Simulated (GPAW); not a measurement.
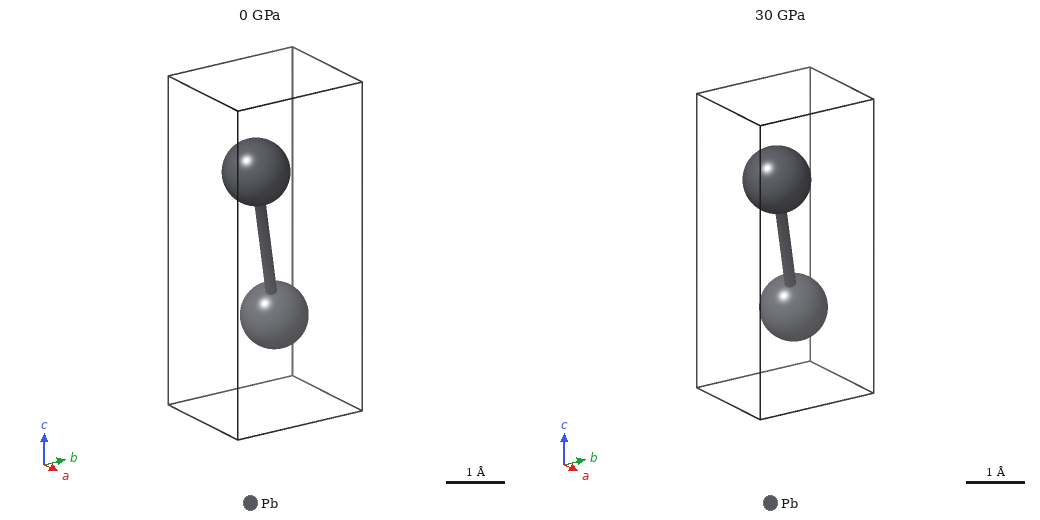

Pb, hexagonal close-packed (Mg type), space group P6₃/mmc (No. 194), relaxed (cell and atoms) under a series of hydrostatic pressures; the conventional cell is drawn at the lowest and the highest, to one scale (sticks follow a distance rule). The start was a structure as deposited in the Crystallography Open Database. This isn't the form of Pb at room conditions, which is fcc.

Alike in all runs: GPAW 26.7.0; functional PBEsol; potentials PAW data sets generated in the run's folder for this functional; cutoff 600 eV; k mesh 9 × 9 × 5 on the run's cell of 2 atoms; occupations fermi-dirac, width 0.05 eV; no spin polarisation; no spin-orbit coupling.

| pressure (GPa) | volume (Å³/atom) | a (Å) | c (Å) |
| --- | --- | --- | --- |
| 0.0 | 29.635 | 3.425 | 5.834 |
| 2.0 | 28.571 | 3.384 | 5.760 |
| 5.0 | 27.316 | 3.335 | 5.670 |
| 10.0 | 25.703 | 3.269 | 5.553 |
| 20.0 | ? | ? | ? |
| 30.0 | 21.997 | 3.121 | 5.216 |

Q: Fit a third-order Birch-Murnaghan equation to the rows given and use it to fill in the volume that is left out.

A: The fit gives V0 = 29.64 Å³/atom, B0 = 50 GPa and B0′ = 4.6, which puts the volume at 20.0 GPa at 23.50 Å³/atom. The run gave volume 23.510 Å³/atom; a 3.178 Å; c 5.375 Å.

Q: Which axis yields most up to 30 GPa?

A: The c axis: a −8.9 %, c −10.6 %, against −25.8 % in volume.

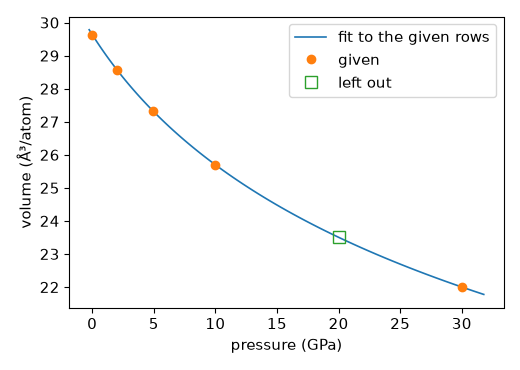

Volume against pressure, with the fit. The structure was kept in its own symmetry, so a change to another phase within this range wouldn't be seen.

Caveat: later steps reuse the first step's grids; spin-orbit coupling is left out, which matters for Pb, in volumes and forces too.

Time and hardware: 6 timed runs behind this (PBEsol cell relaxation; inputs of 2 atoms) took 1.8 to 3.5 min of wall time each (median 2.9 min), on one thread of various Arm Neoverse and Intel Xeon processors. The hosts were shared with other jobs.
